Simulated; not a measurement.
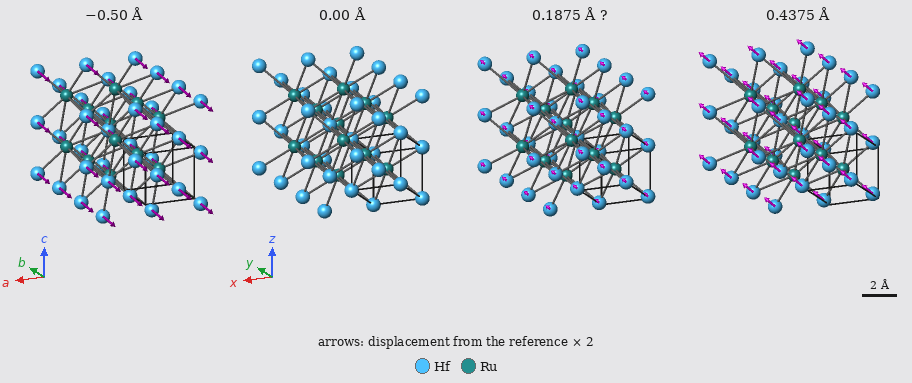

A scan of a crystal of HfRu (Pm-3m): the whole Hf sublattice is shifted rigidly, along Cartesian [1 1 1], all else fixed. The picture is a ball-and-stick view of the cell of the calculation, repeated 2 × 3 × 2 with one cell outlined, seen from a free direction. Purple arrows: displacements from the reference.

Method: DFT r2SCAN, scalar-relativistic, plane waves, PAW. Set-up: plane-wave cutoff 500 eV; k-point mesh 14 × 14 × 14; occupations gaussian; smearing width 0.15 eV; no spin polarisation. Energies (free energies at the smearing named) are counted from the cell as listed in its source, which wasn't relaxed.

```tsv
displacement (Å)	ΔE (meV/cell)
−0.5000	997
−0.2500	221
0.0000	0
0.0625	14
0.1250	54
0.1875	?
0.3125	349
0.3750	514
0.4375	726
```

> One row is withheld. What is its energy?

A straight line between the two neighbours gives 152 meV/cell. A cubic through the four nearest rows (0.0625, 0.1250, 0.3125, 0.3750) gives, with Lagrange weights, (−0.3000)(14) + (1.0000)(54) + (0.5000)(349) + (−0.2000)(514) = 122 meV/cell. The calculation gives 123 meV/cell, so the cubic is 1 meV/cell too low and the straight line 29 meV/cell too high, as the curve bends upwards here.

The whole profile:

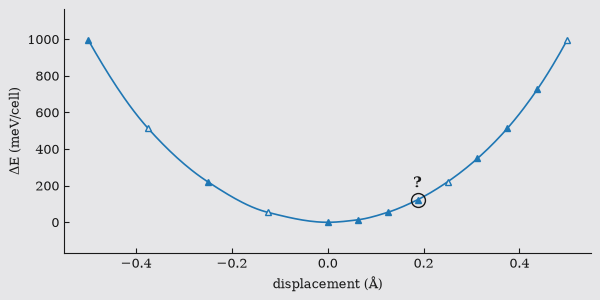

Cost: 9 of the runs behind this (r2SCAN single point; inputs of 2 atoms) needed 5.3 to 31 s of wall time each (median 20 s), on one thread of Intel Xeon 6975P-C (Granite Rapids). Launch command: `dft run input.yaml --threads 1 --pin off --max-ram 2560MiB --backend cpu --events-out ev --progress --plain --runs-dir out`. The hosts were shared, and the program was a development build.
